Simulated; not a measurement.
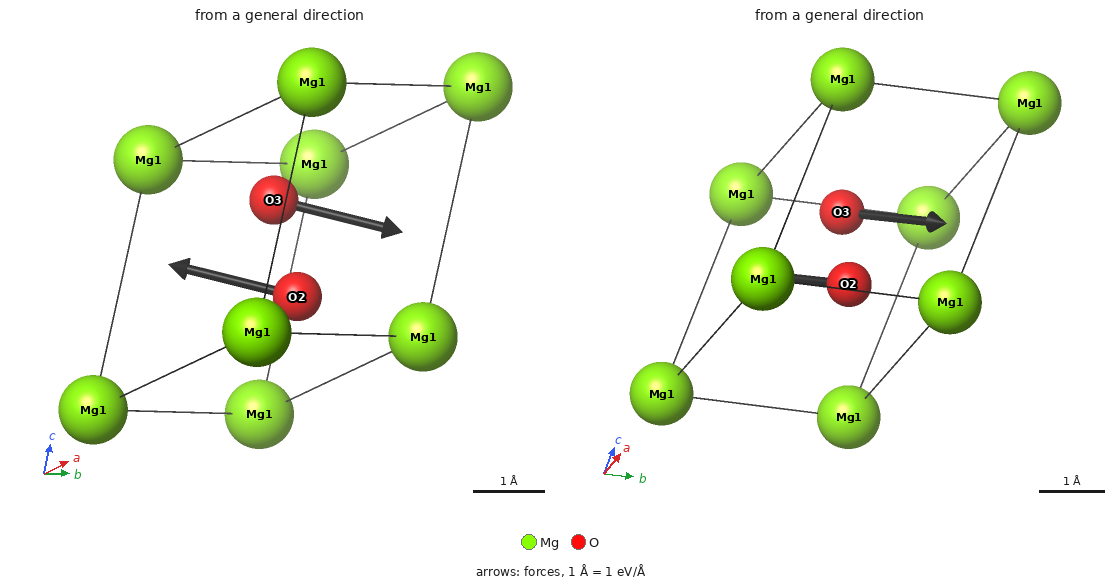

A spheres-only rendering, viewed from two general directions. Atoms at the boundary of the cell (the run's own, in a reduced setting) (the box) are drawn once for each face, edge or corner they touch. The arrows are the computed forces on the atoms.

System: MgO2. All computed values are from the program, DFT r2SCAN, scalar-relativistic, plane waves, PAW. Settings: E_cut = 500 eV, k-points about 0.22 Å⁻¹ apart, Gaussian smearing of 0.05 eV, no spin polarisation.

Question: Could this be the end point of a relaxation?

Answer: No. The atoms still feel forces of up to about 1.6 eV/Å, far above a usual threshold of 0.01 to 0.03 eV/Å.

Question: Find the atom with the largest force.

Answer: O2 and O3, about 1.6 eV/Å.

The cell started as a structure listed in the Materials Project. The cell was then strained or its atoms displaced on purpose. It was run through an electronic-structure code as a DFT input.

Time and hardware: the r2SCAN single point behind this (3 atoms in its input) took 57 s (wall time) on one thread of Intel Xeon at 2.5 GHz (Skylake/Cascade Lake), with a peak memory of 0.62 GiB. The host was shared, so the time is rough. The program was a development build.
